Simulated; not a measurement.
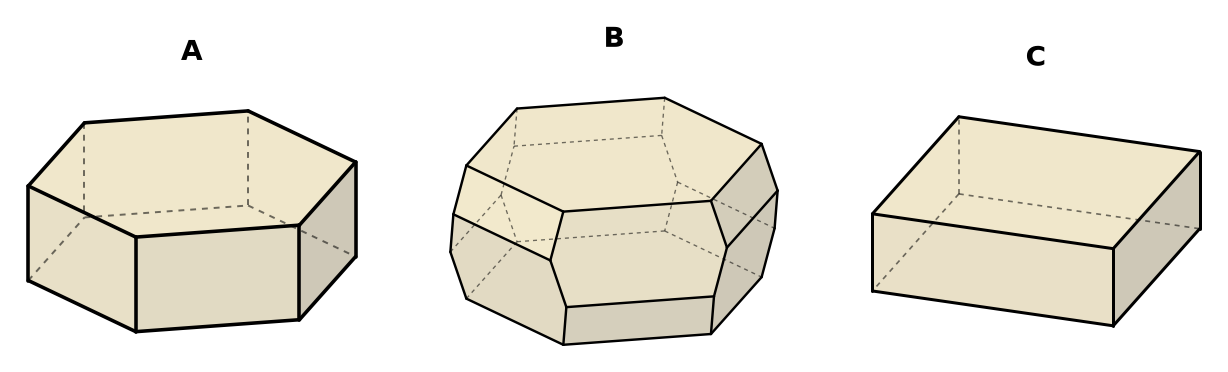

First Brillouin zones computed for the structures below (computed or model cells, partly hypothetical), each scaled to its frame and seen from the same direction (third Cartesian axis up).

> Match each zone to its crystal.
1. LiScS2, R-3m, No. 166, hexagonal axes, a = 3.69 Å, b = 3.69 Å, c = 18.26 Å, α = 90.00°, β = 90.00°, γ = 120.00°
2. Ta2Se, P4/nmm, No. 129, origin choice 1, a = 3.38 Å, b = 3.38 Å, c = 10.25 Å, α = 90.00°, β = 90.00°, γ = 90.00°
3. HgO, P3_221, No. 154, a = 3.66 Å, b = 3.66 Å, c = 8.84 Å, α = 90.00°, β = 90.00°, γ = 120.00°

A is 3 (primitive hexagonal, a hexagonal prism); B is 1 (rhombohedral, a truncated octahedron); C is 2 (primitive tetragonal, a parallelepiped).

Time and hardware: 3 timed runs behind this took 21 s to 2.4 min of wall time each, on 1 to 2 threads of Intel Xeon 6975P-C (Granite Rapids) or Intel Xeon Platinum 8488C (Sapphire Rapids). Shared hosts; development build.
